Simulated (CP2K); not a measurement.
**Energy of H along an even scaling of the cell**

System: H (I4/mmm, 2 atoms in the cell).
Method: Kohn-Sham DFT of a periodic cell, PBE, GTH-PBE with UZH-TZVP basis, no spin polarisation (CP2K 2026.2).

The 6 runs differ only in the geometry, by an even scaling of the cell at fixed fractional positions. The structure derives from a Materials Project entry.

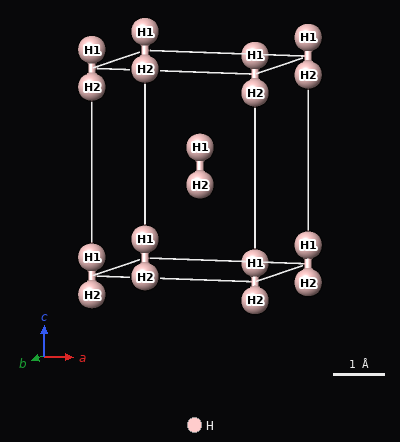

Figure 1. The structure of run 4 (ball-and-stick view of the cell 2 times as large as that of the calculation, set on its symmetry axes, seen at an oblique angle; atoms are numbered from 1 in the order of the input).

## Input of run 4
```
&GLOBAL
  PROJECT h_eos
  RUN_TYPE ENERGY_FORCE
  PRINT_LEVEL LOW
&END GLOBAL
&FORCE_EVAL
  METHOD QS
  STRESS_TENSOR ANALYTICAL
  &DFT
    BASIS_SET_FILE_NAME BASIS_MOLOPT_UZH
    POTENTIAL_FILE_NAME POTENTIAL_UZH
    WFN_RESTART_FILE_NAME previous-RESTART.kp
    &MGRID
      CUTOFF 550
      REL_CUTOFF 60
      NGRIDS 4
    &END MGRID
    &QS
      METHOD GPW
      EPS_DEFAULT 1.0E-10
    &END QS
    &KPOINTS
      SCHEME MONKHORST-PACK 11 11 11
      GAMMA_CENTERED T
      SYMMETRY T
      SYMMETRY_BACKEND SPGLIB
    &END KPOINTS
    &SCF
      SCF_GUESS RESTART
      EPS_SCF 1.0E-6
      MAX_SCF 100
      ADDED_MOS 10
      CHOLESKY OFF
      EPS_EIGVAL 1.0E-7
      &DIAGONALIZATION ON
        ALGORITHM STANDARD
      &END DIAGONALIZATION
      &MIXING ON
        METHOD BROYDEN_MIXING
        ALPHA 0.4
        BETA 1.5
        NBUFFER 8
      &END MIXING
      &SMEAR ON
        METHOD FERMI_DIRAC
        ELECTRONIC_TEMPERATURE [K] 580.226
      &END SMEAR
    &END SCF
    &XC
      &XC_FUNCTIONAL
        &GGA_X_PBE
        &END GGA_X_PBE
        &GGA_C_PBE
        &END GGA_C_PBE
      &END XC_FUNCTIONAL
    &END XC
    &PRINT
      &KPOINTS ON
      &END KPOINTS
      &MULLIKEN ON
      &END MULLIKEN
      &MO ON
        ENERGIES T
        OCCUPATION_NUMBERS T
        &EACH
          QS_SCF 0
        &END EACH
        ADD_LAST NUMERIC
      &END MO
    &END PRINT
  &END DFT
  &SUBSYS
    &CELL
      A 3.1768306050 0.0000000000 0.0000000000
      B -0.4737428007 3.1413087164 0.0000000000
      C -1.3515439022 -1.5706543582 2.4080337748
      PERIODIC XYZ
    &END CELL
    &COORD
      SCALED
      H   0.0901377100 0.0901377100 0.0000000000
      H   0.9098622900 0.9098622900 0.0000000000
    &END COORD
    &KIND H
      BASIS_SET TZVP-MOLOPT-PBE-GTH-q1
      POTENTIAL GTH-PBE-q1
    &END KIND
    &PRINT
      &ATOMIC_COORDINATES ON
      &END ATOMIC_COORDINATES
      &CELL ON
      &END CELL
    &END PRINT
  &END SUBSYS
  &PRINT
    &FORCES ON
    &END FORCES
    &STRESS_TENSOR ON
    &END STRESS_TENSOR
  &END PRINT
&END FORCE_EVAL
```

Command:
```bash
OMP_NUM_THREADS=1 cp2k.psmp -i h_eos.inp -o h_eos.out
```

Lattice vectors (Å) and fractional positions of run 4:
```
   3.176831    0.000000    0.000000
  -0.473743    3.141309    0.000000
  -1.351544   -1.570654    2.408034
H   0.090138  0.090138  0.000000
H   0.909862  0.909862  0.000000
```

Run 3 differs from it as follows:
```diff
-      A 3.1768306050 0.0000000000 0.0000000000
-      B -0.4737428007 3.1413087164 0.0000000000
-      C -1.3515439022 -1.5706543582 2.4080337748
+      A 3.1347484235 0.0000000000 0.0000000000
+      B -0.4674673227 3.0996970789 0.0000000000
+      C -1.3336405504 -1.5498485394 2.3761355319
```

## Results, with one run withheld

| run | volume per atom (Å³) | free energy per atom, from the lowest run given (meV) | pressure (GPa) | gap on the mesh (eV) |
| --- | --- | --- | --- | --- |
| 1 | 11.073 | 7.44 | 1.95 | 9.53 |
| 2 | 11.309 | 4.87 | 1.54 | 9.53 |
| 3 | 11.544 | ? | ? | ? |
| 4 | 12.015 | 0.51 | 0.48 | 9.52 |
| 5 | 12.251 | 0.04 | 0.17 | 9.52 |
| 6 | 12.487 | 0.00 | −0.12 | 9.51 |

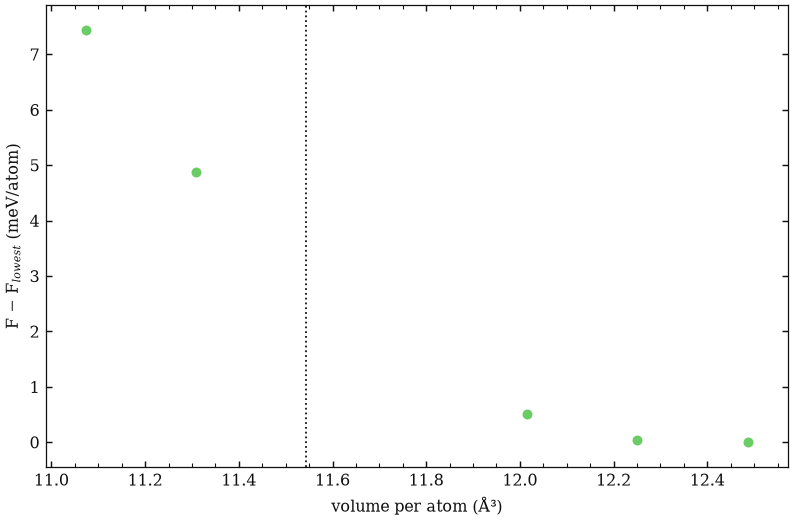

Figure 2. Free energy per atom of the runs given; the dotted line marks run 3.

What should run 3 give?

A cubic polynomial in V^(−2/3) (the Birch–Murnaghan form), fitted to the 5 runs given, misses them by under 0.01 meV per atom. With x = V^(−2/3) − 0.19287 Å⁻², it reads F = 1.3201 + 439.66 x + 35013 x² − 1.0808e+05 x³ (meV per atom). At run 3 it gives 2.89 meV per atom, and the run itself gives 2.89. The slope of the fit gives a pressure −dF/dV of 1.16 GPa there, and the run prints 1.16 GPa. The fit has its minimum at 12.390 Å³ per atom, where V d²F/dV² gives 14.8 GPa. Cell shape and fractional positions are held, so this is the stiffness under even scaling; the relaxed bulk modulus wasn't computed.

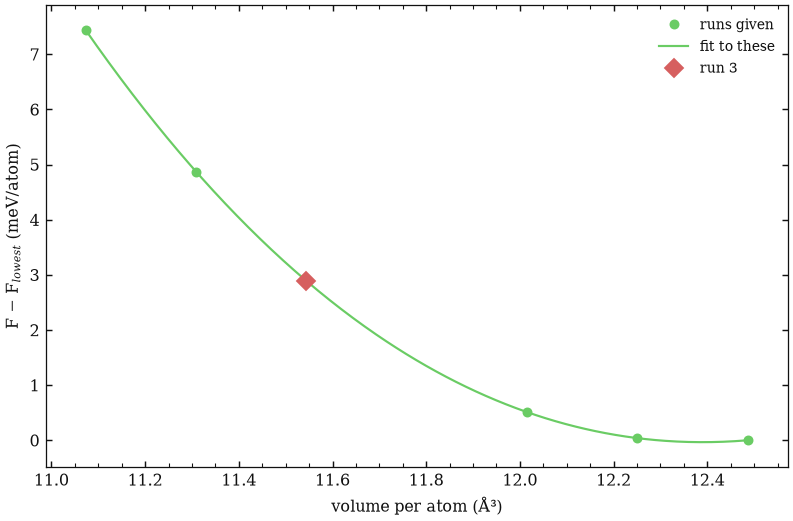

Figure 3. The fit and the withheld run.

## Some lines of the output (run 3)
```
[...]
 MO| Band gap:            0.383852 a.u.         10.445145 eV
 MO| Band gap:            0.406933 a.u.         11.073206 eV
 MO| Band gap:            0.444305 a.u.         12.090152 eV
 MO| Band gap:            0.490697 a.u.         13.352547 eV
 MO| Band gap:            0.528056 a.u.         14.369143 eV
 MO| Band gap:            0.376121 a.u.         10.234783 eV
 MO| Band gap:            0.390835 a.u.         10.635169 eV
 MO| Band gap:            0.412515 a.u.         11.225112 eV
 MO| Band gap:            0.446886 a.u.         12.160387 eV
 MO| Band gap:            0.485985 a.u.         13.224320 eV
 MO| Band gap:            0.505174 a.u.         13.746475 eV
 MO| Band gap:            0.381034 a.u.         10.368461 eV
 MO| Band gap:            0.392639 a.u.         10.684238 eV
 MO| Band gap:            0.409053 a.u.         11.130889 eV
```

Time and hardware: 6 timed runs behind this (PBE single point; inputs of 2 atoms) needed 6.1 to 8.1 s of wall time each (median 6.9 s), on one thread of Arm Neoverse V1. The hosts were shared with other jobs, which can slow a run.
